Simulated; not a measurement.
## Band-structure calculation of La2TiZnO6

System: La2TiZnO6 (P2₁/c, 20 atoms in the cell).
Method: DFT, PBE, plane waves, PAW, no spin polarisation.

The structure derives from a Materials Project entry. The geometry comes from this level: r2SCAN. Figures and captions count atoms from 1; the log counts them from 0 in places.

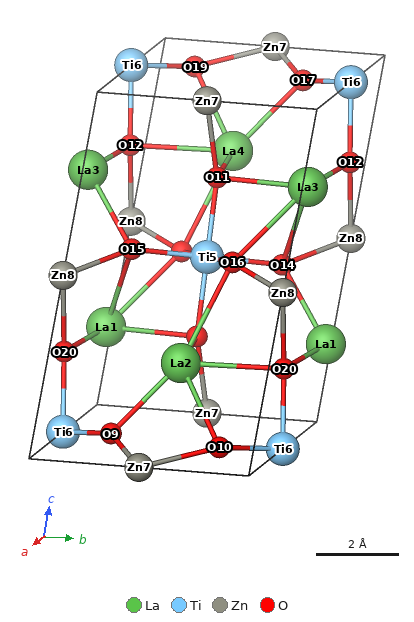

*The structure as given in the input (ball-and-stick view of the cell of the calculation, set on other vectors, seen slightly off an axis; atoms are numbered from 1 in the order of the input). An atom can appear more than once, as a periodic image.*

**Input**
```yaml
crystal:
  lattice:
    - [5.5679325052, 0.0, -6.4553e-06]
    - [0.0, 5.6297115405, 0.0]
    - [-5.5600334642, 0.0, 7.8878169685]
  atoms:
    - { symbol: La, position: [0.7428557495, 0.9611981224, 0.7507668347] }
    - { symbol: La, position: [0.2571442505, 0.4611981224, 0.7492331653] }
    - { symbol: La, position: [0.2571442505, 0.0388018776, 0.2492331653] }
    - { symbol: La, position: [0.7428557495, 0.5388018776, 0.2507668347] }
    - { symbol: Ti, position: [0.5, 0.5, 0.5] }
    - { symbol: Ti, position: [0.5, 0.0, 0.0] }
    - { symbol: Zn, position: [0.0, 0.5, 0.0] }
    - { symbol: Zn, position: [0.0, 0.0, 0.5] }
    - { symbol: O, position: [0.656696704, 0.7192159494, 0.9554185807] }
    - { symbol: O, position: [0.7373301513, 0.2022236743, 0.9579272661] }
    - { symbol: O, position: [0.1772221714, 0.4794999194, 0.258755965] }
    - { symbol: O, position: [0.8227778286, 0.9794999194, 0.241244035] }
    - { symbol: O, position: [0.2626698487, 0.7022236743, 0.5420727339] }
    - { symbol: O, position: [0.343303296, 0.2192159494, 0.5445814193] }
    - { symbol: O, position: [0.656696704, 0.7807840506, 0.4554185807] }
    - { symbol: O, position: [0.7373301513, 0.2977763257, 0.4579272661] }
    - { symbol: O, position: [0.343303296, 0.2807840506, 0.0445814193] }
    - { symbol: O, position: [0.8227778286, 0.5205000806, 0.741244035] }
    - { symbol: O, position: [0.2626698487, 0.7977763257, 0.0420727339] }
    - { symbol: O, position: [0.1772221714, 0.0205000806, 0.758755965] }
kpoints:
  mp_grid: { grid: [6, 4, 4] }
  band_path:
    path:
      - [0.0, 0.0, 0.0]
      - [9.812409555444e-35, 0.5, -4.563915302709e-18]
      - [-2.925283106794e-24, 0.5, 0.5]
      - [6.447945715182e-23, 1.236753692391e-34, 0.5]
      - [0.0, 0.0, 0.0]
      - [-0.5, -1.645200578527e-18, 0.5]
      - [-0.5, 0.5, 0.5]
      - [9.812409555444e-35, 0.5, -4.563915302709e-18]
      - [-0.5, 0.5, 7.816892288814e-17]
      - [-0.5, -1.645200578527e-18, 7.816892288814e-17]
      - [0.0, 0.0, 0.0]
    npoints: 10
hamiltonian:
  xc: pbe
scf:
  occupations: { method: fermi_dirac, width: 0.02 }
  n_extra_bands: 9
output:
  forces: true
  stress: true
  eigenvalues: true
```

Machine: 1 × NVIDIA H100 80GB HBM3, 2 threads of AMD EPYC (Zen 3), 1656 GiB of memory available, shared host.

**The program's output**
```
scf.n_extra_bands = 9 over 82 filled bands (N_el = 164.0): the run solves 91 bands
Engine: dft, x86_64-unknown-linux-gnu
Pseudopotentials: kind: paw
Pseudopotential: La, paw, valence charge 11, recommended cutoff 420 eV (normal), La.paw
Pseudopotential: Ti, paw, valence charge 12, recommended cutoff 420 eV (normal), Ti.paw
Pseudopotential: Zn, paw, valence charge 12, recommended cutoff 420 eV (normal), Zn.paw
Pseudopotential: O, paw, valence charge 6, recommended cutoff 420 eV (normal), O.paw
Functional definition: PBE
  parameter kappa = 0.804
  parameter beta = 0.06672455060314922
  exchange = pbe_x(kappa = kappa, mu = beta*pi^2/3)
  correlation = pbe_c(beta = beta)
Crystal: 20 atoms, lattice volume = 247.250 Å³
Basis set: ecut = 420 eV, 4859 PW (Γ), exchange–correlation on 80×80×144 points (8 copies of the dense FFT grid, shifted against one another)
Bands: 91, of which v1, the nominal top of the filled ones, is band 82 counted from 1 (81 counted from 0)
Symmetry: 4 space group operations
Space group: P21/c (ITA 14), of the structure as read, at distance tolerance 6.3e-5 Å
k-points: 42 of 96
Non-local potential: La, projectors of the file, l = 0: 3, l = 1: 2, l = 2: 2, l = 3: 3
Non-local potential: Ti, projectors of the file, l = 0: 3, l = 1: 2, l = 2: 3, l = 3: 1
Non-local potential: Zn, projectors of the file, l = 0: 2, l = 1: 2, l = 2: 3, l = 3: 1
Non-local potential: O, projectors of the file, l = 0: 2, l = 1: 2, l = 2: 1
PAW form: soft (Blöchl's): semilocal exchange-correlation on the pseudo side does not see the compensation charge
PAW one-centre angular grid: La, 590 points (default); XC on 64 Gauss nodes
PAW one-centre angular grid: Ti, 590 points (default); XC on 64 Gauss nodes
PAW one-centre angular grid: Zn, 590 points (default); XC on 64 Gauss nodes
PAW one-centre angular grid: O, 110 points (default); XC on 64 Gauss nodes
Initial density: superposition of atomic densities (neutral atoms: chi_scale 0, normalization atom), corrected by the library's trained network
Initial wavefunctions: pseudopotential atomic-orbital guess
Functional: x = pbe(κ = 0.804, μ = 0.2195149727645171), c = pbe(β = 0.06672455060314922)
SCF iter   1: F=—  HF=-43476.541552 eV  |F-HF|=—  |Δ(HF+E_count)|=         —  Δρ=2.51e-3  dr2=6.82e-3  ethr=1.77e-3  ⟨swp⟩=6.0  Hψ=16045  notcnv=0
preconditioner: auto → Resta (q_TF=auto, 2.548 Å⁻¹)  ε∞=7.8  [insulator: Δε(μ)=2.974 eV  Ē_g=10.693 eV  σ=0.020 eV  W_gap=1.00  n_scr=66 (ndim 8)  ℏωp=27.9 eV  f_vac=0.000  D(μ)=0.00/eV (n_scr^D=0)  ε∞_Penn≈7.8]
SCF iter   2: F=—  HF=-43476.544576 eV  |F-HF|=—  |Δ(HF+E_count)|=   3.02e-3  Δρ=1.34e-3  dr2=1.87e-3  ethr=4.16e-6  ⟨swp⟩=2.8  Hψ=8447  notcnv=0  defer=126
SCF iter   3: F=—  HF=-43476.546191 eV  |F-HF|=—  |Δ(HF+E_count)|=   1.62e-3  Δρ=6.68e-4  dr2=9.45e-4  ethr=1.14e-6  ⟨swp⟩=2.0  Hψ=7232  notcnv=0  defer=126
SCF iter   4: F=—  HF=-43476.546424 eV  |F-HF|=—  |Δ(HF+E_count)|=   2.33e-4  Δρ=1.18e-4  dr2=3.00e-5  ethr=5.77e-7  ⟨swp⟩=2.0  Hψ=5625  notcnv=0  defer=126
SCF iter   5: F=—  HF=-43476.546176 eV  |F-HF|=—  |Δ(HF+E_count)|=   2.48e-4  Δρ=6.85e-5  dr2=8.55e-6  ethr=1.83e-8  ⟨swp⟩=2.0  Hψ=6630  notcnv=0  defer=126
SCF iter   6: F=—  HF=-43476.546179 eV  |F-HF|=—  |Δ(HF+E_count)|=   2.98e-6  Δρ=3.89e-5  dr2=3.21e-6  ethr=5.21e-9  ⟨swp⟩=2.0  Hψ=6591  notcnv=0  defer=126
SCF iter   7: F=—  HF=-43476.546178 eV  |F-HF|=—  |Δ(HF+E_count)|=   6.18e-7  Δρ=1.03e-5  dr2=1.73e-7  ethr=1.95e-9  ⟨swp⟩=2.0  Hψ=6504  notcnv=0  defer=126
SCF iter   8: F=-43476.546178 eV  HF=-43476.546178 eV  |F-HF|=3.25e-9  |Δ(HF+E_count)|=   3.16e-8  Δρ=3.93e-6  dr2=2.49e-8  ethr=6.10e-11  ⟨swp⟩=15.5  Hψ=17378  notcnv=0
SCF 1 converged in 8 iterations: F = -43476.546178 eV  dr2 = 2.49e-8
  greatest PAW one-centre occupation: 0.999 electrons in one spin orbital (limit 2), on the Ti atom at site 5 (counted from 0), in its partial waves of l = 0
NSCF: frozen V_eff on 101 k-points
SCF converged after 8 iterations
Free energy (F): -43476.546178 eV
Harris-Foulkes:  -43476.546178 eV  (|F-HF|=3.25e-9)
Internal energy: -43476.546178 eV  (E = F + TS)
E sigma→0 (E₀):  -43476.546178 eV
Fermi energy:    12.415649 eV
--- Per-component energies (eV) ---
  E_band       = -47.571287
  E_kinetic    = 3690.150036
  E_local      = -9795.186868  (includes V_loc(G=0)·N_el)
  E_nonlocal   = 2208.402134
  E_hartree    = 3882.554497
  E_xc         = -1922.417259
  E_vxc        = -2082.148970  (∫ρ·V_xc dr)
  E_paw        = -29322.807831  (= ΣΔE_a)
  E_vpaw       = -1833.922384  (= ΣTr[D̂ρ^β])
  E_aug_tail   = 0.028731  (compensation charges beyond the density's cutoff)
  E_ewald      = -12217.269617
  E_smearing   = -0.000000  (= −TS)
  E_closure    = -0.000000  (closes the sum)
  Σ components = -43476.546178   (vs F -43476.546178, Δ=0.00e0)
--- Forces (eV/Å), atoms counted from 1 ---
  atom   1  La    -0.00781374    -0.02207365     0.00385871
  atom   2  La     0.00781374    -0.02207365    -0.00385871
  atom   3  La     0.00781374     0.02207365    -0.00385871
  atom   4  La    -0.00781374     0.02207365     0.00385871
  atom   5  Ti     0.00000000     0.00000000     0.00000000
  atom   6  Ti     0.00000000     0.00000000     0.00000000
  atom   7  Zn     0.00000000    -0.00000000     0.00000000
  atom   8  Zn     0.00000000    -0.00000000     0.00000000
  atom   9  O     -0.04694136    -0.06382703    -0.09089088
  atom  10  O      0.06280777    -0.03879003    -0.07999521
  atom  11  O     -0.11375338    -0.04352333    -0.01016947
  atom  12  O      0.11375338    -0.04352333     0.01016947
  atom  13  O     -0.06280777    -0.03879003     0.07999521
  atom  14  O      0.04694136    -0.06382703     0.09089088
  atom  15  O     -0.04694136     0.06382703    -0.09089088
  atom  16  O      0.06280777     0.03879003    -0.07999521
  atom  17  O      0.04694136     0.06382703     0.09089088
  atom  18  O      0.11375338     0.04352333     0.01016947
  atom  19  O     -0.06280777     0.03879003     0.07999521
  atom  20  O     -0.11375338     0.04352333    -0.01016947
  max |Σ_I F_I| component: 2.78e-17 eV/Å
--- Stress (GPa, compression-positive) ---
        3.438774       0.000000       0.028014
        0.000000       3.491171      -0.000000
        0.028014      -0.000000       3.506151
  P = ⅓ Tr σ = 3.4787 GPa (34.787 kbar)
--- Band table (eV; the first three rows and the last of 42) ---
  k-point 0: bands = ["-45.3637", "-45.3637", "-21.6946", "-21.6898", "-21.6687", "-21.6682", "-21.6489", "-21.6480", "-19.4362", "-19.3701", "-19.3191", "-19.2756", "-6.9571", "-6.3754", "-6.3108", "-6.2334", "-6.2285", "-6.1132", "-5.6858", "-5.6805", "-5.6449", "-5.6204", "-5.3770", "-5.3624", "-3.1826", "-3.1472", "-3.1323", "-3.1217", "-2.9353", "-2.8180", "-2.7662", "-2.6271", "-2.5789", "-2.2371", "-2.0186", "-1.9379", "5.6164", "5.7002", "5.7695", "5.9085", "5.9262", "5.9345", "6.0213", "6.4549", "6.4582", "6.4807", "6.4954", "6.5041", "7.4393", "7.5272", "7.5297", "7.5947", "7.9307", "7.9530", "7.9759", "8.0430", "8.3676", "8.3931", "8.4842", "8.5018", "8.5159", "8.6294", "8.7318", "8.9926", "9.0246", "9.0956", "9.1375", "9.2283", "9.4083", "9.4628", "9.7009", "9.7934", "9.8336", "9.8876", "9.9851", "9.9946", "9.9970", "10.1830", "10.2810", "10.3169", "10.4060", "10.4409", "13.9046", "14.1448", "14.1711", "14.2804", "14.3092", "14.4336", "15.2679", "15.2928", "15.3345"]
  k-point 1: bands = ["-45.3637", "-45.3637", "-21.6939", "-21.6905", "-21.6686", "-21.6682", "-21.6488", "-21.6482", "-19.4266", "-19.3799", "-19.3128", "-19.2820", "-6.8684", "-6.4070", "-6.3539", "-6.2300", "-6.1997", "-6.1437", "-5.7219", "-5.6903", "-5.6283", "-5.5866", "-5.4197", "-5.3960", "-3.1708", "-3.1456", "-3.1198", "-3.0820", "-2.9536", "-2.8267", "-2.6490", "-2.5948", "-2.4725", "-2.3174", "-2.1362", "-2.0079", "5.7143", "5.7314", "5.9209", "5.9366", "5.9448", "5.9961", "6.1123", "6.4468", "6.4584", "6.4677", "6.4781", "6.4941", "7.4891", "7.5015", "7.5352", "7.6172", "7.6690", "7.8465", "7.9923", "7.9985", "8.0807", "8.2290", "8.3610", "8.4290", "8.4829", "8.6854", "8.7976", "8.9916", "9.1152", "9.1205", "9.2818", "9.2826", "9.3617", "9.5071", "9.5697", "9.7978", "9.8406", "9.8782", "9.9900", "10.0150", "10.0628", "10.1426", "10.3020", "10.3744", "10.4896", "10.5043", "13.9440", "14.1273", "14.2060", "14.2739", "14.3242", "14.4043", "15.2972", "15.3111", "15.3368"]
  k-point 2: bands = ["-45.3637", "-45.3637", "-21.6922", "-21.6922", "-21.6684", "-21.6684", "-21.6485", "-21.6485", "-19.4033", "-19.4033", "-19.2975", "-19.2975", "-6.6429", "-6.6429", "-6.2935", "-6.2935", "-6.1537", "-6.1537", "-5.7471", "-5.7471", "-5.5233", "-5.5233", "-5.4894", "-5.4894", "-3.1452", "-3.1452", "-3.1012", "-3.1012", "-2.8768", "-2.8768", "-2.4893", "-2.4893", "-2.3915", "-2.3915", "-2.2213", "-2.2213", "5.7528", "5.7528", "5.9414", "5.9414", "6.2205", "6.2205", "6.3121", "6.3121", "6.4590", "6.4590", "6.4750", "6.4750", "7.1406", "7.1406", "7.6286", "7.6286", "7.8290", "7.8290", "7.8951", "7.8951", "8.1159", "8.1159", "8.3012", "8.3012", "8.5419", "8.5419", "8.9145", "8.9145", "9.1381", "9.1381", "9.3422", "9.3422", "9.4304", "9.4304", "9.7003", "9.7003", "9.8110", "9.8110", "9.9626", "9.9626", "10.1903", "10.1903", "10.2722", "10.2722", "10.6380", "10.6380", "14.0419", "14.0419", "14.2536", "14.2536", "14.3634", "14.3634", "15.3383", "15.3383", "15.3442"]
  k-point 41: bands = ["-45.3637", "-45.3637", "-21.6924", "-21.6924", "-21.6711", "-21.6711", "-21.6488", "-21.6488", "-19.3650", "-19.3650", "-19.3263", "-19.3263", "-7.0605", "-7.0605", "-6.2982", "-6.2982", "-6.1013", "-6.1013", "-5.8918", "-5.8918", "-5.4647", "-5.4647", "-5.3663", "-5.3663", "-2.9825", "-2.9825", "-2.9374", "-2.9374", "-2.8782", "-2.8782", "-2.3887", "-2.3887", "-2.2093", "-2.2093", "-1.9194", "-1.9194", "5.6798", "5.6798", "5.8059", "5.8059", "5.9021", "5.9021", "6.0390", "6.0390", "6.4588", "6.4588", "6.4865", "6.4865", "7.4476", "7.4476", "7.5138", "7.5138", "7.5516", "7.5516", "7.9882", "7.9882", "8.0308", "8.0308", "8.0856", "8.0856", "8.5795", "8.5795", "8.7675", "8.7675", "8.9148", "8.9148", "9.1339", "9.1339", "9.3148", "9.3148", "9.7720", "9.7720", "9.8904", "9.8904", "9.9019", "9.9019", "10.0127", "10.0127", "10.0478", "10.0478", "10.4799", "10.4799", "14.0212", "14.0212", "14.2105", "14.2105", "14.5351", "14.5351", "15.3604", "15.3604", "15.3682"]
```

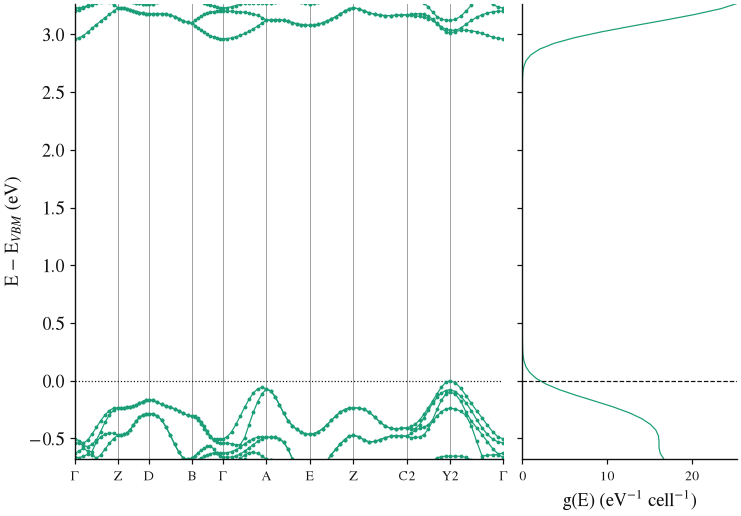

*Band structure along Γ–Z–D–B–Γ–A–E–Z–C2–Y2–Γ and density of states (the curve is built from the levels of the k mesh with Gaussians 0.3 eV wide, which also blur the band edges), with energies from the valence-band top.*

There is a gap of 2.96 eV on this path.

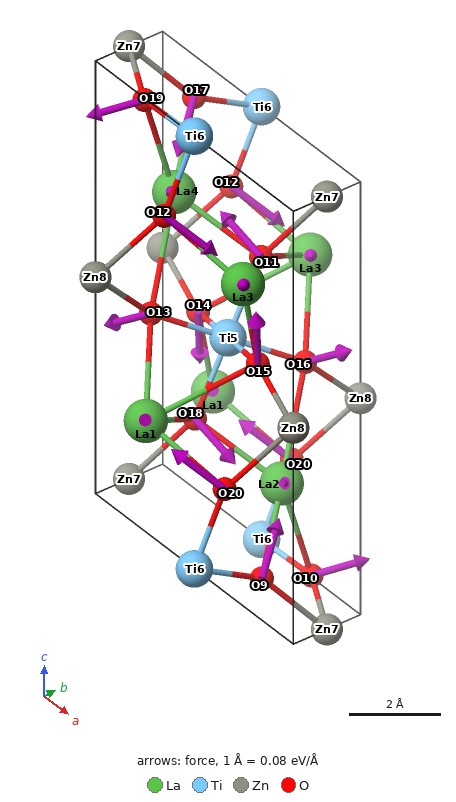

*Forces on the atoms as pink arrows (ball-and-stick view of the cell of the calculation, set on other vectors, seen slightly off an axis; atoms are numbered from 1 in the order of the input).*

The largest act on O9, O11, O12, O14, O15, O17 and 2 more (0.12 eV/Å); O10, O13, O16, O19 (0.11 eV/Å). The geometry is not a stationary point of this energy.

**Results in brief**

```json
{"quantity": "outcome", "value": "converged"}
{"quantity": "space group (tolerance 0.01 Å)", "value": "P2₁/c (14)"}
{"quantity": "electrons treated", "value": "164"}
{"quantity": "free energy", "value": "−43476.5462 eV"}
{"quantity": "Fermi energy", "value": "12.416 eV"}
{"quantity": "gap on the k-point mesh", "value": "2.96 eV"}
{"quantity": "pressure", "value": "3.48 GPa"}
{"quantity": "largest force (length of the vector)", "value": "0.122 eV/Å"}
{"quantity": "wall time", "value": "44 s (CPU time 60 s)"}
{"quantity": "peak memory", "value": "1.1 GiB"}
```
